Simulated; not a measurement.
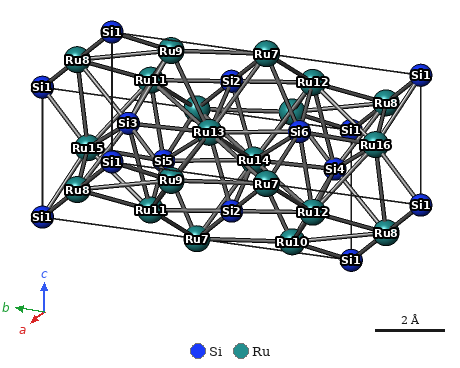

This is the input geometry for a relaxation of solid Si₃Ru₅ (built on the database_55 type) (coarse preliminary run). Style: ball-and-stick. Shown: the cell of the calculation, from a free direction.

Case: structure listed in a database for this formula (Pbam, No. 55).

The calculation used DFT PBE, scalar-relativistic, plane waves, PAW.

Input file:
```yaml
crystal:
  lattice:
    - [5.24660169, 0.0, 0.0]
    - [0.0, 9.78204393, 0.0]
    - [0.0, 0.0, 4.02254334]
  atoms:
    - { symbol: Si, position: [0.0, 0.0, 0.0] }
    - { symbol: Si, position: [0.5, 0.5, 0.0] }
    - { symbol: Si, position: [0.37025099, 0.86361478, 0.5] }
    - { symbol: Si, position: [0.62974901, 0.13638522, 0.5] }
    - { symbol: Si, position: [0.87025099, 0.63638522, 0.5] }
    - { symbol: Si, position: [0.12974901, 0.36361478, 0.5] }
    - { symbol: Ru, position: [0.0, 0.5, 0.0] }
    - { symbol: Ru, position: [0.5, 0.0, 0.0] }
    - { symbol: Ru, position: [0.15747247, 0.77305231, 0.0] }
    - { symbol: Ru, position: [0.84252753, 0.22694769, 0.0] }
    - { symbol: Ru, position: [0.65747247, 0.72694769, 0.0] }
    - { symbol: Ru, position: [0.34252753, 0.27305231, 0.0] }
    - { symbol: Ru, position: [0.33414461, 0.60942145, 0.5] }
    - { symbol: Ru, position: [0.66585539, 0.39057855, 0.5] }
    - { symbol: Ru, position: [0.83414461, 0.89057855, 0.5] }
    - { symbol: Ru, position: [0.16585539, 0.10942145, 0.5] }
basis:
  ecutwfc: 420
kpoints:
  mp_grid: { grid: [4, 2, 4] }
hamiltonian:
  xc: pbe
scf:
  occupations: { method: gaussian, width: 0.1 }
  lower_state_search: "off"
output:
  forces: true
  stress: true
  eigenvalues: true
relax:
  adjacent_minimum: "off"
  f_tol: 0.04
  max_steps: 70
  cell: { stress_tol: 0.4 }
```

Command:
```bash
dft run input.yaml --threads 4 --pin off --max-ram 8192MiB --backend cpu --events-out ev --progress --plain --runs-dir out
```

Question: What does the optimiser find from here?

Answer: The energy falls by 61.6 meV per cell of the calculation in 2 accepted moves (3 points after the start). The largest force component goes from 0.088 to 0.036 eV/Å. The pressure goes from 4.79 to −0.10 GPa. The SCF was repeated once at an unchanged geometry on a basis and grid sized afresh for the cell, which shifted the energy by 1.5 meV per cell of the calculation at most. The largest moves relative to the cell, 0.011 Å, are those of Si3, Si4, Si5 and Si6. Si6 goes along [1 −1 0]. By element the largest moves are Si 0.011 Å, Ru 0.008 Å. Cell: a 5.247 → 5.268 Å (+0.4 %), b 9.782 → 9.878 Å (+1.0 %), c 4.023 → 4.039 Å (+0.4 %). Volume +1.8 %. Among the contacts that change: Ru7–Ru10 2.796 → 2.823 Å, Ru10–Ru14 2.732 → 2.757 Å, Ru7–Ru11 2.856 → 2.879 Å, Si3–Ru16 2.633 → 2.655 Å. The space group stays Pbam (No. 55). Cost: 34 s on 4 threads of Arm Neoverse V1, with other jobs on the host, peak memory 0.96 GiB.

After the run, drawn alike:

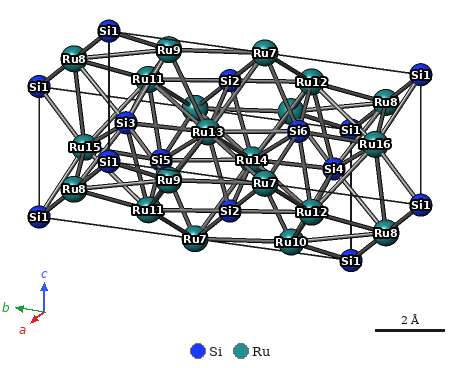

Limits of the set-up: the k-point mesh may be coarse for a cell with partly filled bands.
